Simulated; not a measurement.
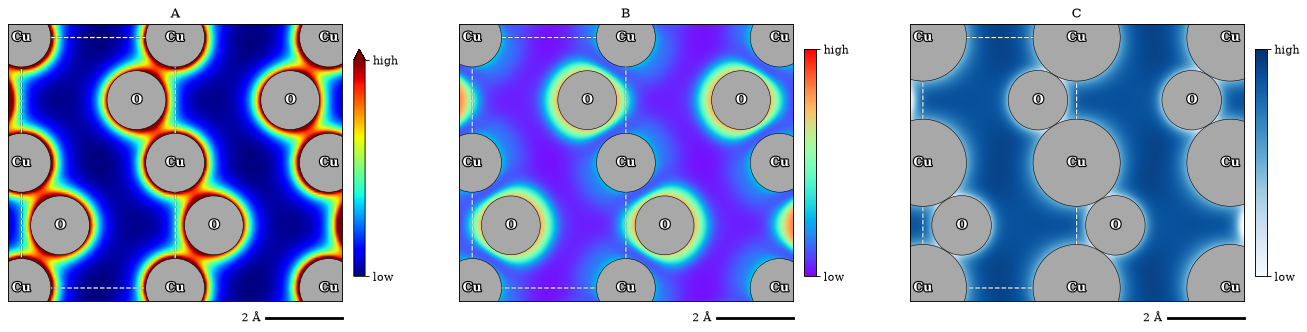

CuO: 3 fields on the (101̄) plane of the conventional cell, with unlabelled colour scales. Grey discs cover the atomic cores.

Space group C2/c (the run itself found P-1); a cell that goes back to a database of computed crystals (as listed there, or changed since), not necessarily the ambient phase; computed pressure about 6 GPa in this cell.

The calculation used Kohn-Sham DFT of a periodic cell, PBE, built-in PAW earlier set.

### Match the panels to the quantities (electron localisation function, electrostatic potential energy of an electron and valence pseudo-density).

Panel A: valence pseudo-density. Panel B: electron localisation function. Panel C: electrostatic potential energy of an electron (low next to the atoms, rising into the space between them).

Cost: the PBE band structure behind this (4 atoms in its input) took 57 s (wall time) on 2 threads of Arm Neoverse V1, with a peak memory of 1.1 GiB. The host was shared with other jobs. The program was a development build.
